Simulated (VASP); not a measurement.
# Energy of MoW along an even scaling of the cell

System: MoW (Cmmm, 2 atoms in the cell).
Method: Kohn-Sham DFT of a periodic cell, PBEsol, VASP PAW PBE potentials, recommended, no spin polarisation (VASP 6.6.1).

The 7 runs differ only in the geometry, by an even scaling of the cell at fixed fractional positions. The structure derives from a Materials Project entry.

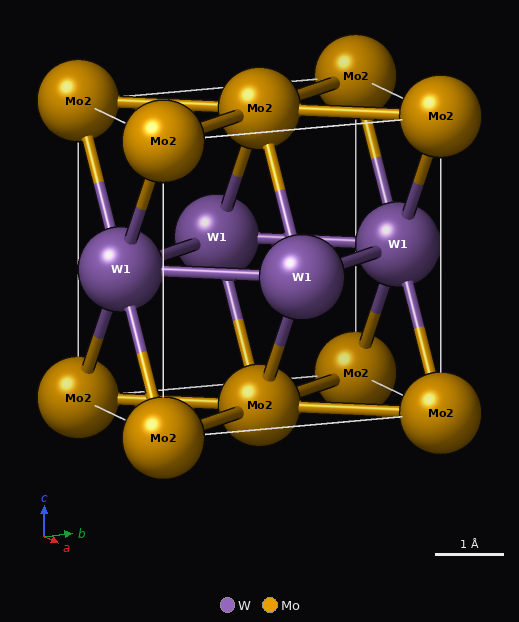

Figure 1. The structure of run 4 (ball-and-stick view of the cell 2 times as large as that of the calculation, set on its symmetry axes, seen slightly off an axis; atoms are numbered from 1 in the order of the input).

### INCAR of run 4
```
PREC = Accurate
ENCUT = 520
EDIFF = 1E-7
ISMEAR = -1
SIGMA = 0.05
LREAL = False
LASPH = True
NELM = 60
ALGO = Normal
ISIF = 2
LWAVE = False
LCHARG = True
GGA = PS
LELF = True
LVHAR = True
NBANDS = 21
```

### KPOINTS of run 4
```
Automatic mesh
0
Gamma
  10 10 6
```

### POSCAR of run 4
```
MoW
1.0
    1.5792827000     -2.2342993900      0.0000000000
    1.5792827000      2.2342993900      0.0000000000
    0.0000000000      0.0000000000      4.4865940400
W Mo
1 1
Direct
    0.5000000000      0.5000000000      0.5000000000
    0.0000000000      0.0000000000      0.0000000000
```

Command:
```bash
cat potpaw_PBE.64/W_sv/POTCAR potpaw_PBE.64/Mo_sv/POTCAR > POTCAR
mpirun -np 1 vasp_std > vasp.out
```

Lattice vectors (Å) and fractional positions of run 4:
```
   1.579283   -2.234299    0.000000
   1.579283    2.234299    0.000000
   0.000000    0.000000    4.486594
W   0.500000  0.500000  0.500000
Mo  0.000000  0.000000  0.000000
```

Run 5 has the same physical settings and fractional positions; its lattice vectors (Å) are:
```
   1.589742   -2.249097    0.000000
   1.589742    2.249097    0.000000
   0.000000    0.000000    4.516307
```

### Results, with one run withheld

```csv
run,volume per atom (Å³),"free energy per atom, from the lowest run given (meV)",pressure (GPa)
1,14.881,29.85,14.63
2,15.198,8.09,7.35
3,15.515,0.00,0.78
4,15.831,4.25,−5.14
5,16.148,?,?
6,16.465,44.89,−15.23
7,16.781,79.15,−19.52
```

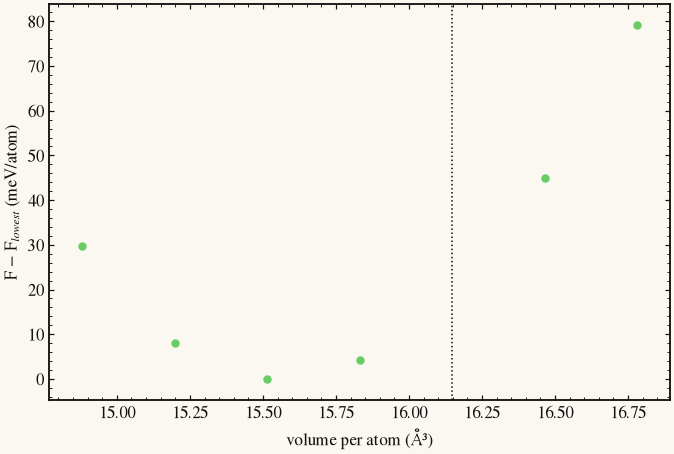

Figure 2. Free energy per atom of the runs given; the dotted line marks run 5.

Fit the runs given and predict run 5.

A cubic polynomial in V^(−2/3) (the Birch–Murnaghan form), fitted to the 6 runs given, misses them by at most 0.02 meV per atom. With x = V^(−2/3) − 0.15912 Å⁻², it reads F = 2.1625 − 3401.9 x + 1.2758e+06 x² + 4.8534e+05 x³ (meV per atom). At run 5 it gives 19.56 meV per atom, and the run itself gives 19.59. The slope of the fit gives a pressure −dF/dV of −10.36 GPa there, and the run prints −10.46 GPa. The two needn't agree exactly: the fit is approximate, and the printed stress carries an error of its own. The fit has its minimum at 15.559 Å³ per atom, where V d²F/dV² gives 301 GPa. Cell shape and fractional positions are held, so this is the stiffness under even scaling; the relaxed bulk modulus wasn't computed.

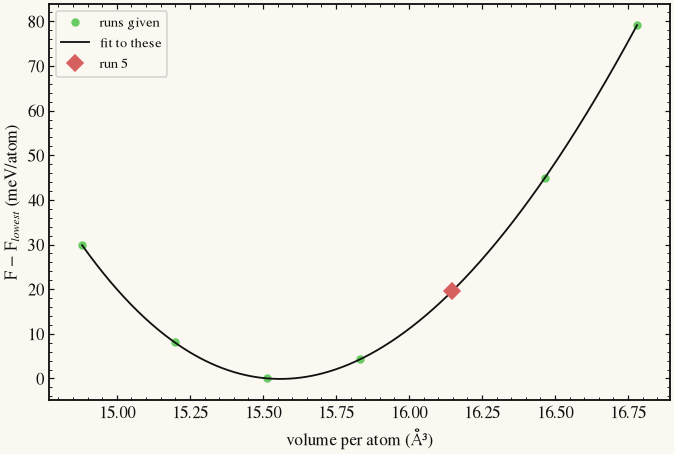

Figure 3. The fit and the withheld run.

### OSZICAR and lines of OUTCAR (run 5)
```
N       E                     dE             d eps       ncg     rms          rms(c)
DAV:   1     0.279976163035E+03    0.27998E+03   -0.16254E+04  5232   0.147E+03
DAV:   2    -0.187101760257E+02   -0.29869E+03   -0.29026E+03  5749   0.453E+02
DAV:   3    -0.270115324632E+02   -0.83014E+01   -0.81593E+01  5934   0.754E+01
DAV:   4    -0.270741174007E+02   -0.62585E-01   -0.62526E-01  5766   0.699E+00
DAV:   5    -0.270747290533E+02   -0.61165E-03   -0.61164E-03  5996   0.673E-01    0.255E+01
DAV:   6    -0.258094148470E+02    0.12653E+01   -0.21314E+00  5565   0.127E+01    0.862E+00
DAV:   7    -0.256255801099E+02    0.18383E+00   -0.12421E+00  5915   0.749E+00    0.188E+00
DAV:   8    -0.255462297787E+02    0.79350E-01   -0.49876E-01  5732   0.356E+00    0.106E+00
DAV:   9    -0.255363968206E+02    0.98330E-02   -0.23127E-02  5774   0.106E+00    0.326E-01
DAV:  10    -0.255357784401E+02    0.61838E-03   -0.12969E-03  6257   0.288E-01    0.880E-02
DAV:  11    -0.255357768794E+02    0.15608E-05   -0.26604E-05  5821   0.414E-02    0.501E-02
DAV:  12    -0.255357766068E+02    0.27260E-06   -0.12779E-05  5823   0.307E-02    0.103E-02
DAV:  13    -0.255357763427E+02    0.26404E-06   -0.13950E-06  5884   0.958E-03    0.384E-03
DAV:  14    -0.255357762444E+02    0.98308E-07   -0.63797E-08  3049   0.215E-03
   1 F= -.25535776E+02 E0= -.25529899E+02  d E =-.117539E-01
[... from OUTCAR:]
  free energy    TOTEN  =       -25.53577624 eV
  energy without entropy =      -25.52402231  energy(sigma->0) =      -25.52989928
 E-fermi :  11.5104     XC(G=0): -13.5040     alpha+bet :-18.6188
  free  energy   TOTEN  =       -25.5357762444 eV
  energy  without entropy=      -25.5240223102  energy(sigma->0) =      -25.52989928
```

Notes: Spin–orbit coupling is left out, which matters for W.

Wall times with 2 atoms in the input: PBEsol equation of state (5 runs), 25 to 28 s each; PBEsol single point, 26 s. They ran on one MPI rank of Intel Xeon 6975P-C (Granite Rapids). The times give a sense of scale, and aren't a controlled comparison. The hosts were shared, so the times are rough.
